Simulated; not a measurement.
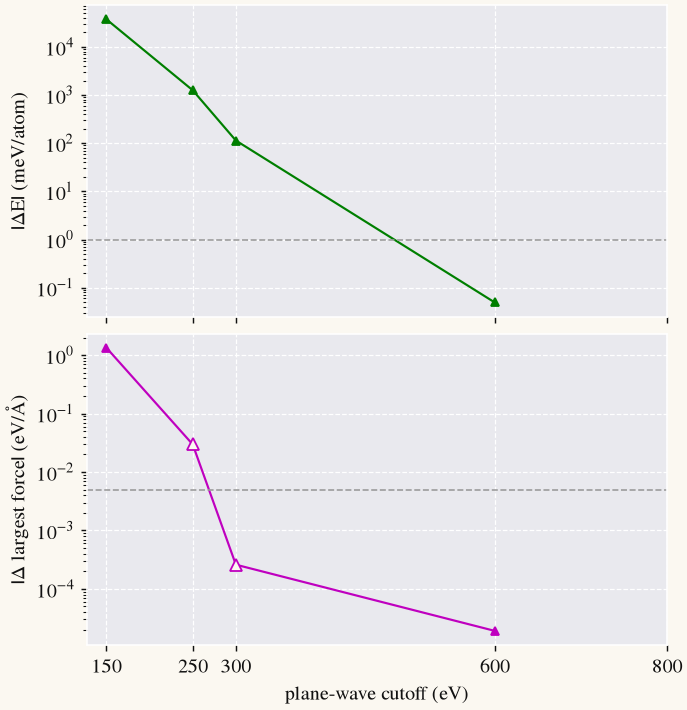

One cell, run at 5 values of the plane-wave cutoff (density cutoff scaled with it).
The run: Ga (Cmcm, 2 atoms in the cell), by DFT, PBE, PAW with the program's default frozen-core files, scalar-relativistic; 15×15×13 k-mesh, Fermi–Dirac smearing of 0.05 eV.
ΔE is the free energy less its value at the largest setting, 800 eV.
Dashed lines or grey bands mark the tolerance: 1 meV/atom and 0.005 eV/Å.
On logarithmic panels, open markers lie below the reference value and filled ones above.
The atoms sit off their equilibrium sites.

### What is enough for the free energy to 1 meV/atom?

The free energy is within 1 meV/atom of the largest setting's value from 600 eV on. It is off by 37000 meV/atom at 150 eV, 1300 meV/atom at 250 eV and 110 meV/atom at 300 eV (always above it). The smaller bases give higher energies, which fall towards the limit as the basis grows.

### And the largest force, to 0.005 eV/Å?

The largest force is within 0.005 eV/Å of the largest setting's value from 300 eV on. It is off by 1.3 eV/Å at 150 eV and 0.03 eV/Å at 250 eV.

Timing: 5 timed runs behind this (inputs of 2 atoms) took 7.4 to 41 s of wall time each (median 9.4 s), on one thread of Arm Neoverse V2. Launch command: `dft run input.yaml --threads 1 --pin off --max-ram 2048MiB --backend cpu --events-out ev --progress --plain --runs-dir out`. The hosts were shared with other jobs. The program was a development build.
